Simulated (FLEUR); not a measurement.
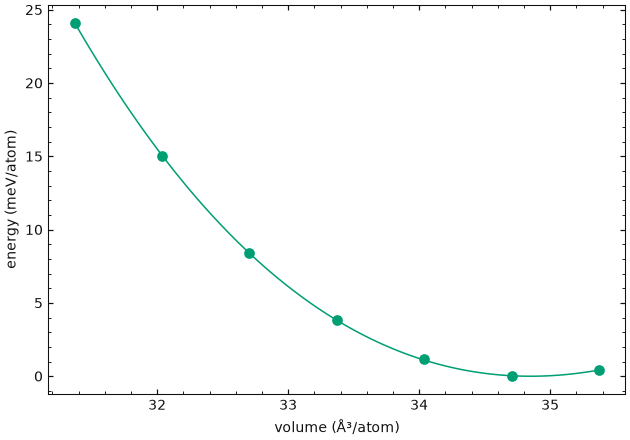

How it was computed, with FLEUR MaX-R8.1 (later development tree): all-electron LAPW DFT, no spin polarisation; energies at scaled volumes of the given cell, shape and fractions fixed, counted from the fit's minimum, third-order Birch-Murnaghan fit. Level: PBE.

- k mesh: 7×7×7
- occupations: Fermi–Dirac
- smearing width: 0.05 eV
- potentials: all electron
- program settings: basis FLAPW, kmax 3.8 1/bohr

The given structure:
```
Tl Cl
1.0
     0.00000    3.21955    3.21955
     3.21955    0.00000    3.21955
     3.21955    3.21955    0.00000
Tl Cl
1 1
Cartesian
  0.0000 0.0000 0.0000
  3.2196 3.2196 3.2196
```

Figure. Energy against volume for TlCl, space group Fm-3m (No. 225).

A third-order Birch–Murnaghan fit gives V0 = 34.85 Å³/atom, B0 = 17.8 GPa and B′ = 5.3. The energy is 24.11 meV/atom at volume 31.37 Å³/atom and 0.44 meV/atom at 35.37 Å³/atom; the lowest computed point is at volume 34.71 Å³/atom (0.00 meV/atom), in a single well.

Caveats: spin-orbit coupling left out, heavy elements.
